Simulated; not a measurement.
The coordinates of a crystal:

```cif
data_structure
_symmetry_space_group_name_H-M 'C m c m'
_symmetry_Int_Tables_number 63
_cell_length_a 2.9755
_cell_length_b 10.7884
_cell_length_c 3.6488
_cell_angle_alpha 90.000
_cell_angle_beta 90.000
_cell_angle_gamma 90.000
_cell_volume 117.13
loop_
_atom_site_label
_atom_site_type_symbol
_atom_site_symmetry_multiplicity
_atom_site_Wyckoff_symbol
_atom_site_fract_x
_atom_site_fract_y
_atom_site_fract_z
_atom_site_occupancy
Al1 Al 4 c 0.00000 0.66837 0.25000 1
O1 O 4 c 0.50000 0.79418 0.25000 1
O2 O 4 c 0.50000 0.56130 0.25000 1
```

Question: Say what kind of structure these coordinates give.

Answer: The material is AlO2. Space group: Cmcm (No. 63). Lattice: base-centred orthorhombic. Counting shared atoms by their share gives 4 Al, 8 O, or 12 atoms. About every Al there are six O at 1.87 to 2.01 Å. O takes two kinds of site: 4c with four Al at 1.87 to 2.01 Å; 4c with two Al in a bent arrangement at 1.88 Å. The contacts within bonding distance build AlO2 layers parallel to (010).

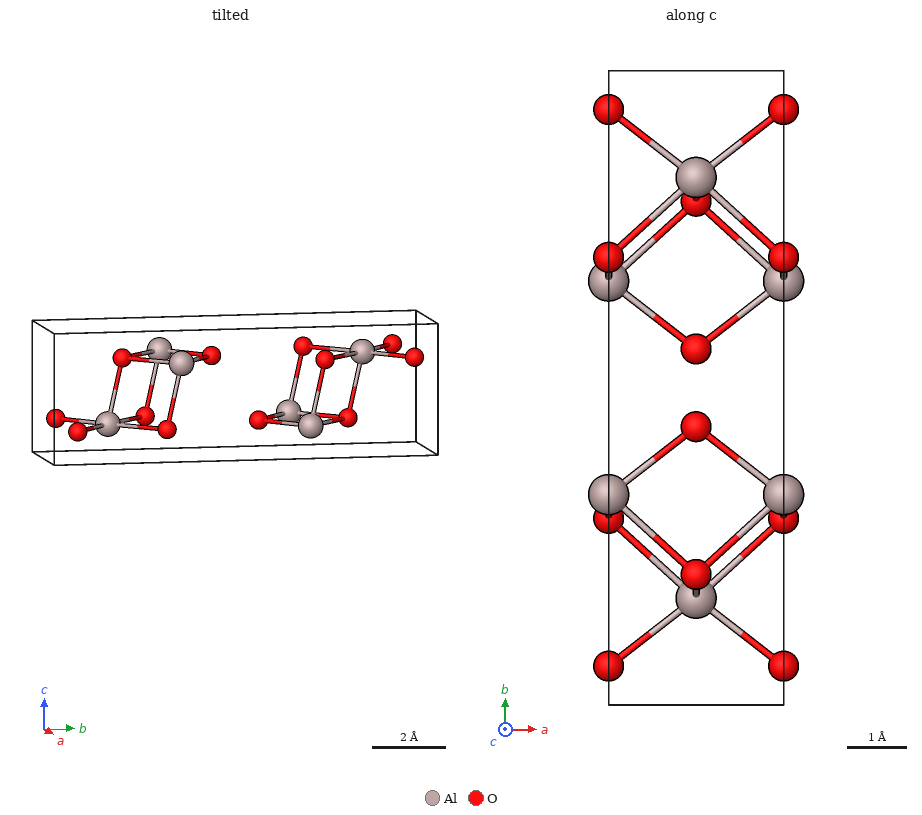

This ball-and-stick model is shown slightly off an axis and along the c axis. The box is the conventional unit cell; atoms on or close to its faces, edges and corners are drawn wherever they repeat.

Origin of the cell: a structure listed in the Materials Project. The final geometry of a relaxation with DFT PBE, scalar-relativistic, plane waves, PAW is shown.

Cost: the PBE cell relaxation behind this (6 atoms in its input) took 3.9 min (wall time) on one thread of Arm Neoverse V1, with a peak memory of 0.73 GiB. Launch command: `dft run input.yaml --threads 1 --pin off --max-ram 2560MiB --backend cpu --events-out ev --progress --plain --runs-dir out`. The host was shared, so the time is rough. The program was a development build.
